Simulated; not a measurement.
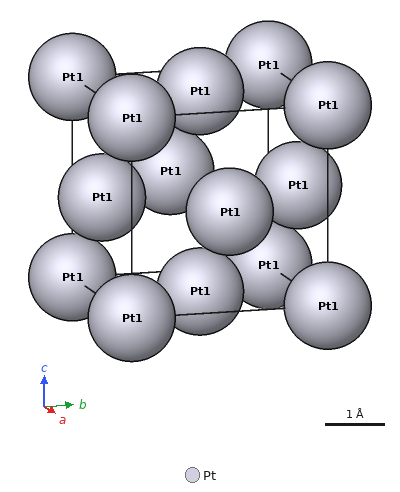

The input geometry (spheres-only view of the cell 4 times as large as that of the calculation, set on its symmetry axes, seen slightly off an axis; atoms are numbered from 1 in the order of the input).

# Pt: single-point calculation

System: Pt (Fm-3m, 1 atom in the cell).
Method: DFT r2SCAN, scalar-relativistic, plane waves, PAW, no spin polarisation.

The structure derives from an entry of the Crystallography Open Database. Figures and captions count atoms from 1; the log counts them from 0 in places.

## Output
```
scf.n_extra_bands = 6 over 9 filled bands (N_el = 18.0): the run solves 15 bands
Engine: dft, aarch64-unknown-linux-gnu
Pseudopotentials: kind: paw
Pseudopotential: Pt, paw, valence charge 18, recommended cutoff 500 eV (meta_gga), Pt.paw
Functional definition: r2SCAN
  parameter k0 = 0.174
  parameter k1 = 0.065
  parameter a1 = 4.9479
  exchange = r2scan_x(k0 = k0, k1 = k1, a1 = a1)
  correlation = r2scan_c
Crystal: 1 atoms, lattice volume = 10.756 Å³
Basis set: ecut = 500 eV, 283 PW (Γ), exchange–correlation on 80×80×80 points (64 copies of the dense FFT grid, shifted against one another)
Bands: 15, of which v1, the nominal top of the filled ones, is band 9 counted from 1 (8 counted from 0)
Symmetry: 48 space group operations
Space group: Fm-3m (ITA 225), of the structure as read, at distance tolerance 2.2e-5 Å
k-points: 256 of 8000
Non-local potential: Pt, projectors of the file, l = 0: 3, l = 1: 2, l = 2: 2, l = 3: 1
PAW form: soft (Blöchl's): semilocal exchange-correlation on the pseudo side does not see the compensation charge
PAW frozen core: Pt, regenerated for the run's functional (the file was generated under x = pbe(κ = 0.804, μ = 0.2195149727645171), c = pbe(β = 0.06672455060314922))
PAW one-centre angular grid: Pt, 590 points (default); XC on 160 Gauss nodes
Initial density: superposition of atomic densities (neutral atoms: chi_scale 0, normalization atom), corrected by the library's trained network
Initial wavefunctions: pseudopotential atomic-orbital guess
Functional: x = r2scan, c = r2scan; τ floored in thin density (d = 2e-4 eV/Å³)
SCF iter   1: F=—  HF=-12534.405975 eV  |F-HF|=—  |Δ(HF+E_count)|=         —  Δρ=1.58e-2  dr2=1.58e-2  dr2_τ=7.57e-2  ethr=1.77e-3  ⟨swp⟩=5.5  Hψ=21505  notcnv=0  defer=13
preconditioner: auto → none  [metal: Δε(μ)=0.019 eV  Ē_g=24.070 eV  σ=0.100 eV  W_gap=0.05  n_scr=0 (ndim 8)  ℏωp=35.8 eV  f_vac=0.000  D(μ)=0.91/eV (n_scr^D=14)]
SCF iter   2: F=—  HF=-12534.419665 eV  |F-HF|=—  |Δ(HF+E_count)|=   1.37e-2  Δρ=6.14e-3  dr2=1.15e-3  dr2_τ=8.84e-4  ethr=8.75e-5  ⟨swp⟩=2.6  Hψ=8657  notcnv=0  defer=331
SCF iter   3: F=—  HF=-12534.421918 eV  |F-HF|=—  |Δ(HF+E_count)|=   2.25e-3  Δρ=2.22e-3  dr2=1.42e-4  dr2_τ=1.46e-5  ethr=6.40e-6  ⟨swp⟩=2.0  Hψ=4781  notcnv=0  defer=331
SCF iter   4: F=—  HF=-12534.422266 eV  |F-HF|=—  |Δ(HF+E_count)|=   3.48e-4  Δρ=1.27e-4  dr2=3.11e-7  dr2_τ=1.76e-7  ethr=7.88e-7  ⟨swp⟩=2.1  Hψ=5322  notcnv=0  defer=331
SCF iter   5: F=—  HF=-12534.422269 eV  |F-HF|=—  |Δ(HF+E_count)|=   2.68e-6  Δρ=1.44e-5  dr2=1.08e-8  dr2_τ=7.72e-9  ethr=1.73e-9  ⟨swp⟩=2.1  Hψ=4996  notcnv=0  defer=331
SCF iter   6: F=-12534.422269 eV  HF=-12534.422269 eV  |F-HF|=3.64e-11  |Δ(HF+E_count)|=   1.17e-9  Δρ=1.50e-6  dr2=8.78e-11  dr2_τ=2.42e-11  ethr=6.00e-11  ⟨swp⟩=6.1  Hψ=16008  notcnv=0
SCF 1 converged in 6 iterations: F = -12534.422269 eV  dr2 = 8.78e-11
  greatest PAW one-centre occupation: 1.001 electrons in one spin orbital (limit 2), on the Pt atom at site 0 (counted from 0), in its partial waves of l = 0
```

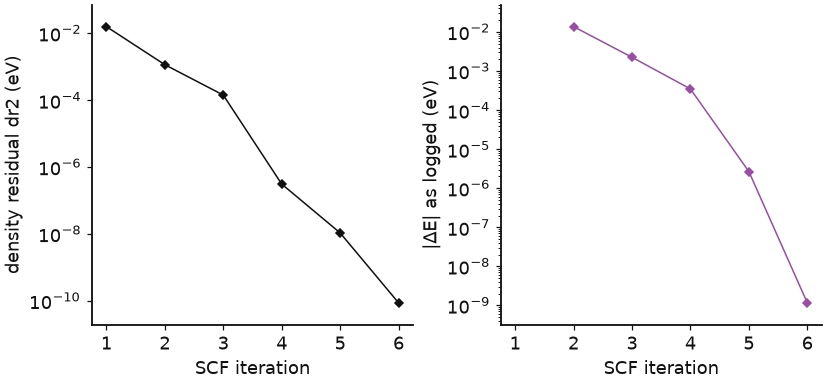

Convergence of the self-consistent field: density residual dr2 and size of the energy change against the SCF iteration. The residual falls at every step.

```
NSCF: frozen V_eff on 74 k-points
SCF converged after 6 iterations
Free energy (F): -12534.422269 eV
Harris-Foulkes:  -12534.422269 eV  (|F-HF|=3.64e-11)
Internal energy: -12534.392275 eV  (E = F + TS)
E sigma→0 (E₀):  -12534.407272 eV
Entropy (-TS):   -0.029993 eV (-29.993 meV/atom)
Fermi energy:    35.679836 eV
--- Per-component energies (eV) ---
  E_band       = 39.895481
  E_kinetic    = 659.559793
  E_local      = -1015.245602  (includes V_loc(G=0)·N_el)
  E_nonlocal   = 204.333030
  E_hartree    = 409.384760
  E_xc         = -257.104821
  E_vxc        = -347.720579  (∫ρ·V_xc dr)
  E_paw        = -9482.791589  (= ΣΔE_a)
  E_vpaw       = -301.833435  (= ΣTr[D̂ρ^β])
  E_aug_tail   = 0.000175  (compensation charges beyond the density's cutoff)
  E_vtau       = 22.032882  (kinetic-family band-sum trace: ∫τ·v_τ [+ j·A + Jᵃ·Aᵃ] dr)
  E_ewald      = -3052.296526
  E_core_change = -0.231494  (= ΣΔE_core)
  E_smearing   = -0.029993  (= −TS)
  E_closure    = 0.000000  (closes the sum)
  Σ components = -12534.422269   (vs F -12534.422269, Δ=0.00e0)
--- Forces (eV/Å), atoms counted from 1 ---
  atom   1  Pt     0.00000000     0.00000000    -0.00000000
  max |Σ_I F_I| component: 5.34e-32 eV/Å
--- Stress (GPa, compression-positive) ---
      241.000864      -0.000000      -0.000000
        0.000000     241.000864      -0.000000
        0.000000       0.000000     241.000864
  P = ⅓ Tr σ = 241.0009 GPa (2410.009 kbar)
--- Band table (eV; the first three rows and the last of 256) ---
  k-point 0: bands = ["-66.5780", "-19.5249", "-19.5249", "-19.5249", "20.8073", "28.9395", "28.9395", "28.9395", "32.7081", "32.7081", "49.2595", "56.4940", "56.4940", "56.4940", "63.5844"]
  k-point 1: bands = ["-66.5735", "-19.5691", "-19.5306", "-19.5306", "20.9605", "28.8537", "29.0079", "29.0079", "32.6573", "32.6573", "49.5332", "55.8832", "56.7536", "56.7536", "64.3982"]
  k-point 2: bands = ["-66.5604", "-19.6964", "-19.5470", "-19.5470", "21.4019", "28.6332", "29.1921", "29.1921", "32.5374", "32.5374", "50.2977", "54.5813", "57.5148", "57.5148", "66.2425"]
  k-point 255: bands = ["-66.3313", "-20.6368", "-20.6368", "-20.1635", "25.7316", "27.8064", "27.8064", "31.8406", "36.6808", "46.1058", "46.5992", "46.5992", "51.9093", "64.1538", "64.1538"]
```

The run was set up as follows.

## Input
```yaml
crystal:
  lattice:
    - [0.0, 1.7520091569, 1.7520091569]
    - [1.7520091569, 0.0, 1.7520091569]
    - [1.7520091569, 1.7520091569, 0.0]
  atoms:
    - { symbol: Pt, position: [0.0, 0.0, 0.0] }
basis:
  ecutwfc: 500
kpoints:
  mp_grid: { grid: [20, 20, 20] }
  band_path:
    path:
      - [[0.0, 0.0, 0.0], [0.5, 0.0, 0.5], [0.625, 0.25, 0.625]]
      - [[0.375, 0.375, 0.75], [0.0, 0.0, 0.0], [0.5, 0.5, 0.5], [0.5, 0.25, 0.75], [0.5, 0.0, 0.5]]
    npoints: 12
hamiltonian:
  xc: r2scan
scf:
  occupations: { method: fermi_dirac, width: 0.1 }
  n_extra_bands: 6
output:
  forces: true
  stress: true
  eigenvalues: true
```

Command:
```bash
dft run input.yaml --threads 1 --pin off --max-ram 2560MiB --backend cpu --events-out ev --progress --plain --runs-dir out
```

## Key numbers

| quantity | value |
| --- | --- |
| outcome | converged |
| space group (tolerance 0.01 Å) | Fm-3m (225) |
| electrons treated | 18 |
| free energy | −12534.4223 eV |
| Fermi energy | 35.680 eV |
| gap on the k-point mesh | none (metallic) |
| pressure | 241.00 GPa |
| largest force (length of the vector) | under 0.001 eV/Å |
| hardware | 1 thread of Arm Neoverse V1, 24 GiB of memory available, shared host |
| wall time | 6.8 s |
| peak memory | 0.34 GiB |

Results are sensitive to the k-point mesh. Spin–orbit coupling is left out, which matters for Pt. The cell is under a pressure of 241 GPa at this level, so it is not at its volume of zero pressure.
